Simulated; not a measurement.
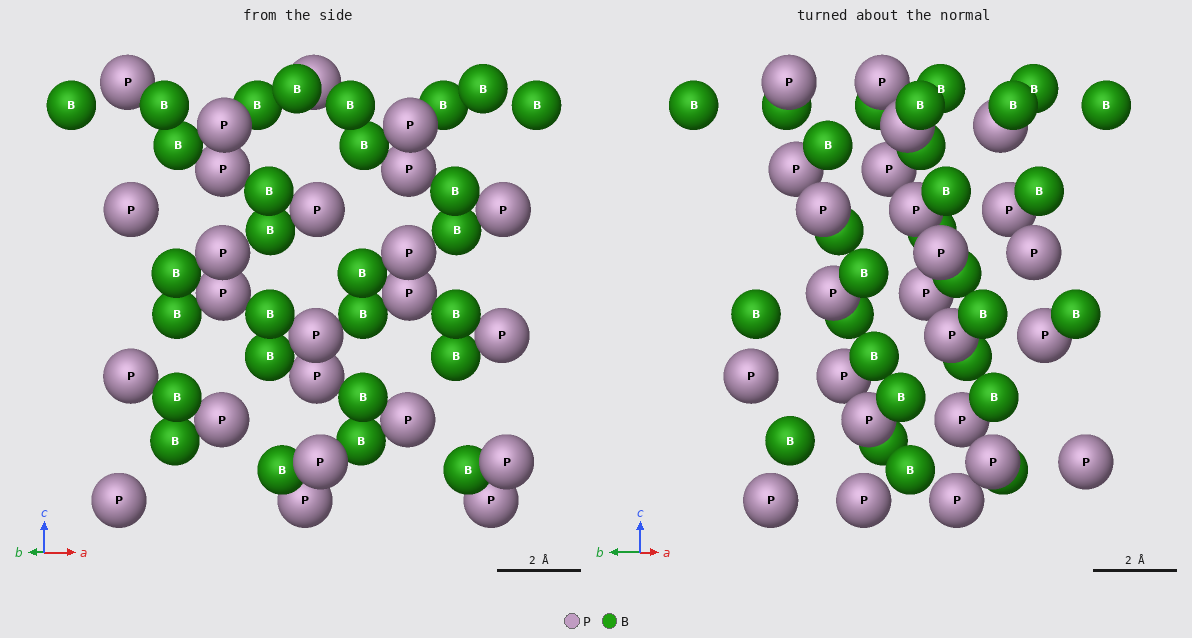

A spheres-only picture of a periodic slab, seen from the side and turned about the normal. The surface normal points up in side views; the vacuum is left out. 2×1 cells are drawn in the plane, with atoms at the edges repeated.

The cell holds 11 B, 11 P. The slab was cut from bulk BP (F-43m).

Which species face the vacuum on either side?

The top face ends in B and P, the bottom face in P. The faces differ, so the slab can carry a dipole.

Read the thickness off the scale bar.

About 10 Å from the lowest to the highest atom.

Which (hkl) is this?

(2 1 0).

Setup: unnamed code, DFT PBEsol, scalar-relativistic, plane waves, PAW; 420 eV cutoff, k-point mesh 7×5×1, Gaussian smearing of 0.05 eV, no spin polarisation.

Estimate the work function for the two faces.

5.45 eV at the top and 4.70 eV at the bottom.

Provenance: a structure as deposited in the Crystallography Open Database, from which, or from its relaxed cell, a slab was cut. The atoms were relaxed in a fixed cell with the program, DFT PBEsol, scalar-relativistic, plane waves, PAW.

The PBEsol relaxation behind this (22 atoms in its input) took 3.7 min of wall time on 2 threads of AMD EPYC 9R45 (Zen 5), with a peak memory of 1.2 GiB. The command was `dft run input.yaml --threads 2 --pin off --max-ram 5120MiB --backend cpu --events-out ev --progress --plain --runs-dir out`. The host was shared, so the time is rough. The program was a development build.
